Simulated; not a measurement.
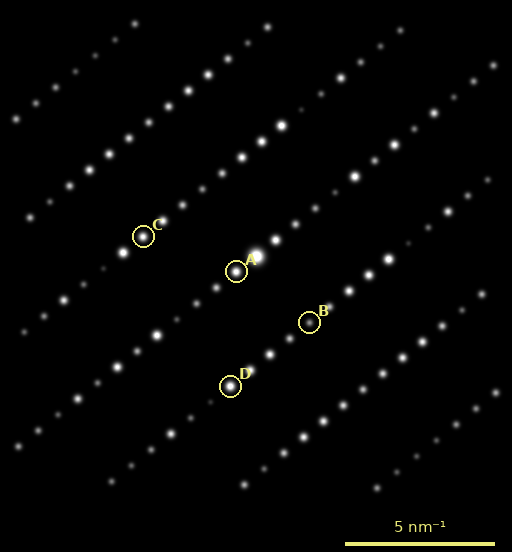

The pattern is a kinematic simulation for 100 kV electrons (no multiple scattering; isotropic B = 1 Å²). The zone axis points towards the electron source and the pattern is seen from the source side.

Crystal: RbTh2Se6, space group Immm (No. 71), a = 4.35 Å, b = 5.74 Å, c = 23.40 Å. Structure: the input geometry of an electronic-structure calculation (not necessarily at equilibrium).

Spot A is indexed 0 0 -2 and spot B -1 1 0.

**Give hkl for C, D.**

C = 3A − B = 1 -1 -6 (d = 2.592 Å). D = 4A + B = -1 1 -8 (d = 2.236 Å).

**Find the zone axis.**

The cross product of A and B is parallel to [110]; every spot obeys hu + kv + lw = 0.

**What are the spacings of A and B and the angle between them?**

d(A) = 11.701 Å, d(B) = 3.468 Å, and the angle is 90.0°.

A run of the PBE single point behind this (9 atoms in its input) took 24 s (wall time) on 4 threads of Intel Xeon Platinum 8259CL (Skylake/Cascade Lake), with a peak memory of 1.3 GiB. The host was shared, and the program was a development build.
